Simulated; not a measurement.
Mo14S25 (cell charge +1, with a compensating background) (cell with a defect)

Input file:

```
crystal:
  lattice:
    - [4.7777649742, 4.5974064899, -7.4383347221]
    - [1.5925883247, -6.4363690859, -7.4383347221]
    - [-6.3703532989, 1.838962596, -7.4383347221]
  atoms:
    - { symbol: Mo, position: [0.3051909464, 0.7705386278, 0.9220845957] }
    - { symbol: Mo, position: [0.5388465505, 0.8448135281, 0.6124625026] }
    - { symbol: Mo, position: [0.0733868369, 0.6950537042, 0.2309055994] }
    - { symbol: Mo, position: [0.6144013844, 0.5413536876, 0.8450345974] }
    - { symbol: Mo, position: [0.1611649507, 0.3911749534, 0.4697215495] }
    - { symbol: Mo, position: [0.2329534964, 0.0785863961, 0.6928902911] }
    - { symbol: Mo, position: [0.7662674995, 0.9206220051, 0.3061575629] }
    - { symbol: Mo, position: [0.852600895, 0.6069071702, 0.5412577013] }
    - { symbol: Mo, position: [0.3817058802, 0.4626150087, 0.1550662613] }
    - { symbol: Mo, position: [0.9317979893, 0.314687194, 0.7758568343] }
    - { symbol: Mo, position: [0.4572894804, 0.1560032515, 0.3826050503] }
    - { symbol: Mo, position: [-0.0030852202, 0.0037570006, -0.0032326673] }
    - { symbol: Mo, position: [0.6916544394, 0.2316823102, 0.0742331755] }
    - { symbol: Mo, position: [0.9352455114, 0.2942541072, 0.5248666803], spin: 3.0 }
    - { symbol: S, position: [0.1271170855, 0.4443573943, 0.2244163725] }
    - { symbol: S, position: [0.6825899086, 0.2962080989, 0.8171973355] }
    - { symbol: S, position: [0.1957643144, 0.1421275846, 0.4483331259] }
    - { symbol: S, position: [0.7482640608, 0.9819517722, 0.0554536858] }
    - { symbol: S, position: [0.8279390194, 0.6652893913, 0.2935212253] }
    - { symbol: S, position: [0.3640804582, 0.5206859874, 0.9050523448] }
    - { symbol: S, position: [0.441090926, 0.2144206903, 0.1319250055] }
    - { symbol: S, position: [0.9807688029, 0.0703621197, 0.7356878527] }
    - { symbol: S, position: [0.5157407912, 0.9051888516, 0.3641198478] }
    - { symbol: S, position: [0.0550338118, 0.7534951828, 0.9802920459] }
    - { symbol: S, position: [0.6026425608, 0.5909126319, 0.594834502] }
    - { symbol: S, position: [0.2885491033, 0.8286414268, 0.6723731681] }
    - { symbol: S, position: [0.0495166803, 0.5130266091, 0.6650342492] }
    - { symbol: S, position: [0.2762584876, 0.593147159, 0.3479990474] }
    - { symbol: S, position: [0.8080934607, 0.4353637079, 0.9739704982] }
    - { symbol: S, position: [0.3603878132, 0.272325794, 0.5852812126] }
    - { symbol: S, position: [0.8873742215, 0.119861737, 0.1977798081] }
    - { symbol: S, position: [0.9636582812, 0.8131137154, 0.4295553386] }
    - { symbol: S, position: [0.5023284378, 0.6613394898, 0.0444205138] }
    - { symbol: S, position: [0.5808228904, 0.3512362684, 0.2741498357] }
    - { symbol: S, position: [0.1279784557, 0.1954654213, 0.8951030802] }
    - { symbol: S, position: [0.6578588096, 0.0445439459, 0.5012469069] }
    - { symbol: S, position: [0.1938635534, 0.8938323859, 0.1192287818] }
    - { symbol: S, position: [0.737865847, 0.7364164161, 0.7335465685] }
    - { symbol: S, position: [0.4321901203, 0.964351536, 0.8122965032] }
  host:
    lattice:
      - [1.5925883247, 0.919481298, 7.4383347221]
      - [-1.5925883247, 0.919481298, 7.4383347221]
      - [0.0, -1.838962596, 7.4383347221]
    atoms:
      - { symbol: Mo, position: [0.9997777723, 0.9997777723, 0.9997777723] }
      - { symbol: S, position: [0.4031330547, 0.4031330547, 0.4031330547] }
      - { symbol: S, position: [0.263090173, 0.263090173, 0.263090173] }
total_charge: 1
basis:
  ecutwfc: 420
  xc_grid: 2
kpoints:
  mp_grid: { grid: [2, 2, 2], shift: [0.5, 0.5, 0.5] }
hamiltonian:
  xc: pbe
scf:
  occupations: { method: gaussian, width: 0.01 }
output:
  forces: true
  stress: false
  eigenvalues: true
  populations: true
  charged_corrections:
    defect_position: [0.90455925, 0.36609771, 0.51994387]
    epsilon: [[12.869, 0.0, 0.0], [0.0, 12.869, 0.0], [0.0, 0.0, 3.268]]
  write_density: true
  write_potential: true
  elf: true
  volumetric_format: npy
magnetization:
  spin_polarized: true
relax:
  adjacent_minimum: "off"
  f_tol: 0.025
  max_steps: 45
```

Launched as:

```sh
dft run input.yaml --threads 4 --pin off --max-ram 10240MiB --backend cpu --events-out ev --progress --plain --runs-dir out
```

Spin-polarised.

All numbers below come from DFT PBE, scalar-relativistic, plane waves, PAW.

The density is the valence pseudo-density of a PAW calculation; it isn't the true density close to the nuclei.

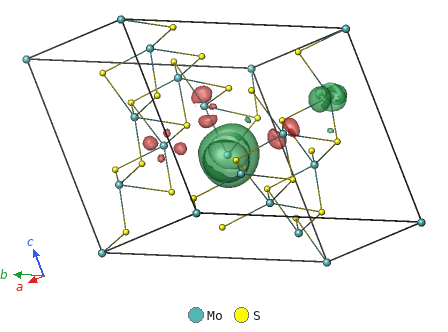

Figure 1. Isosurfaces of the spin density at +0.015 (green) and −0.015 e/Å³ (red), seen at an oblique angle. Sticks mark near contacts.

Where is the spin, and how is it ordered?

Answer. The largest spin moments sit on Mo: +0.7 μB in one cell of 39 atoms, with smaller moments on other sites: Mo (up to +0.05 μB): a single local moment. The cell of the calculation (39 atoms) carries 1.0 μB of net spin moment.

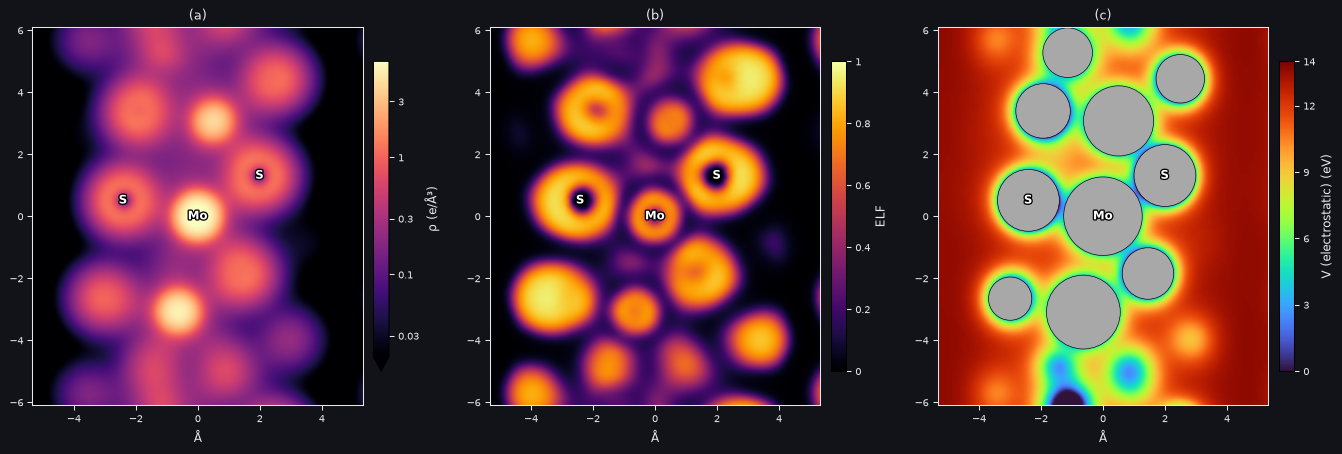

Figure 2. (a) valence electron density; (b) ELF; (c) electrostatic potential (local pseudopotential plus Hartree) felt by an electron on the (101) plane of the calculation cell. Grey discs cover the atomic cores in the potential map.

What does the map show?

Answer. Atoms in the plane: Mo and S.
Atoms just off the plane (Mo, 0.4 Å away and S, 0.5 Å away) can leave unmarked features too.
Mo–S (2.39 Å): ρ at the midpoint is about 0.62 e/Å³; the ELF peaks at about 0.85 in the valence shell of S, 0.8 Å from its nucleus, and is about 0.45 at the midpoint.
Between the atoms the lowest density in this plane is 0.003 e/Å³.
The features right at Mo lie inside the PAW spheres, where the map follows smoothed inner orbitals and isn't to be read closely.
Outside the cores the potential energy rises away from the atoms and is highest about 2.2 Å from the nearest atoms; its zero is arbitrary.

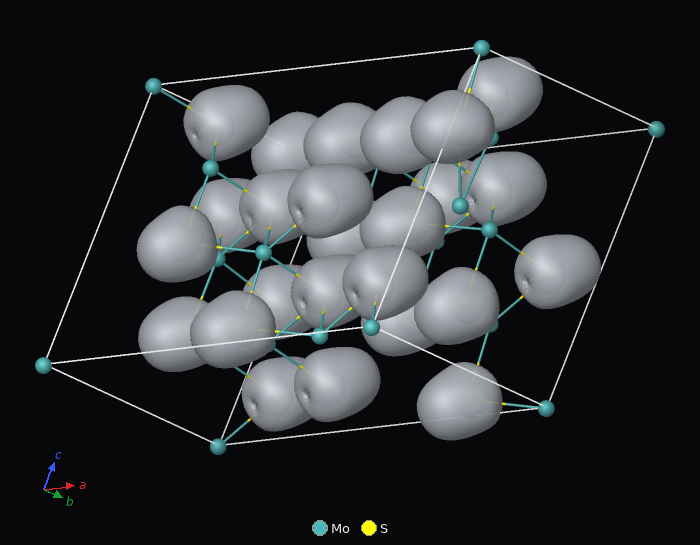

Figure 3. Isosurface of the electron localisation function at 0.7 (grey), seen at an oblique angle. Only the valence region is drawn (cores and ρ < 0.01 e/Å³ removed). Sticks mark near contacts.

Describe the localisation domains.

Answer. At this value the surface marks out 25 regions wrapped around S (the valence shell of each), counted in one cell of 39 atoms. Regions shared between cells count once. Profiles from the grid: Mo–Mo (2.56 Å): the ELF is about 0.45 at the midpoint.

Does the calculation make it a metal, or give it a gap?

Answer. It is gapped, with a Kohn–Sham gap of 0.47 eV on the k-point mesh, an upper bound to the gap of this method.

Timing: the PBE relaxation behind this (39 atoms in its input) took 2.8 min of wall time on 4 threads of Arm Neoverse V2, with a peak memory of 3.8 GiB. The machine was shared, and the program was a development build.
